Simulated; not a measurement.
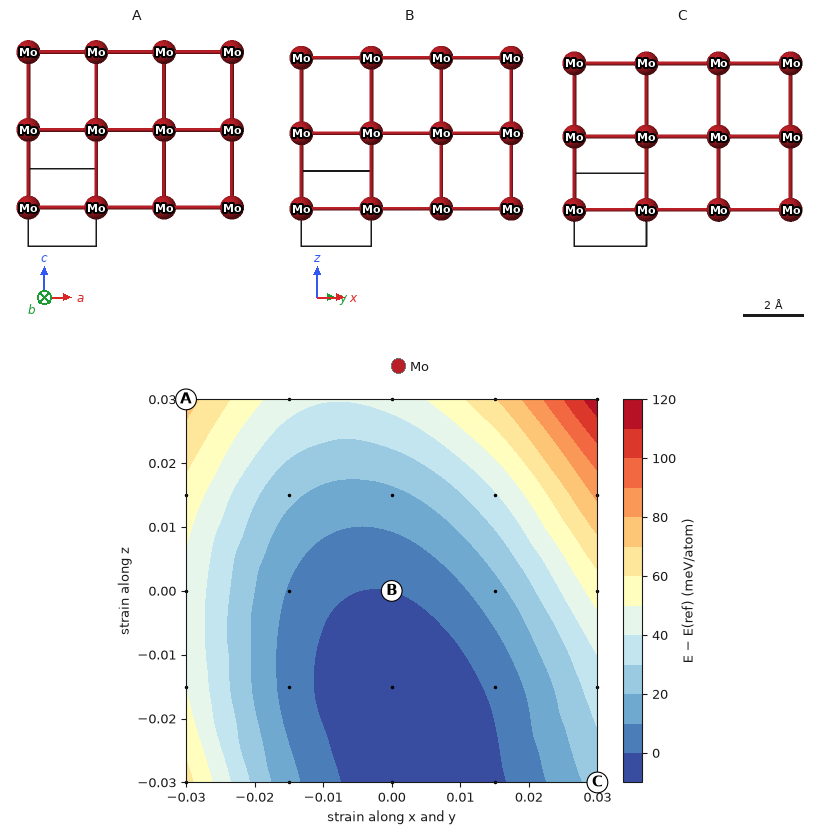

A scan of a crystal of Mo (P6/mmm): the cell is strained equally along x and y and separately along z, with the atoms kept at their fractional coordinates. x, y and z are the Cartesian axes of the input. The map is interpolated between the computed points (dots). The lettered frames are marked on it. Style: ball-and-stick. Shown: the cell of the calculation, repeated 3 × 2 × 3 with one cell outlined, along the b axis.

Theory: DFT PBEsol, scalar-relativistic, plane waves, PAW. Settings: plane-wave cutoff 420 eV; k-point mesh 18 × 18 × 18; occupations gaussian; smearing width 0.15 eV; no spin polarisation. Energies (free energies at the smearing named) are counted from the cell as listed in its source, which wasn't relaxed.

> What does the map show?

In pairs of (strain along x and y; strain along z): the lowest computed point lies at (0.000, −0.015) (−8.6 meV/atom), the highest at (0.030, 0.030) (116.4 meV/atom). The valley is tilted: raising the in-plane strain is made harder by raising the strain along z. Over the ranges scanned the energy rises more along the first axis, the in-plane strain. The pressure runs from −19.3 GPa at (0.030, 0.030) to 19.6 GPa at (−0.030, −0.030). The frames lie at A (−0.030, 0.030): 73.8 meV/atom, B (0.000, 0.000): 0.0 meV/atom, C (0.030, −0.030): 23.9 meV/atom.

The computed points:

Rows: strain along x and y; columns: strain along z; values in meV/atom.

```tsv
	−0.030	−0.015	0.000	0.015	0.030
−0.030	63.6	50.1	47.8	56.2	73.8
−0.015	13.4	6.1	9.2	22.2	44.3
0.000	−7.2	−8.6	0.0	17.7	44.0
0.015	−2.4	2.3	16.3	38.8	69.1
0.030	23.9	34.9	54.5	81.8	116.4
```

Cost: 25 of the runs behind this (PBEsol single point) needed 1.4 to 7.3 s of wall time each (median 3.8 s), on one thread of AMD EPYC 9R45 (Zen 5) or Intel Xeon at 2.7 GHz. Launch command: `dft run input.yaml --threads 1 --pin off --max-ram 2560MiB --backend cpu --events-out ev --progress --plain --runs-dir out`. The hosts were shared with other jobs. The program was a development build.
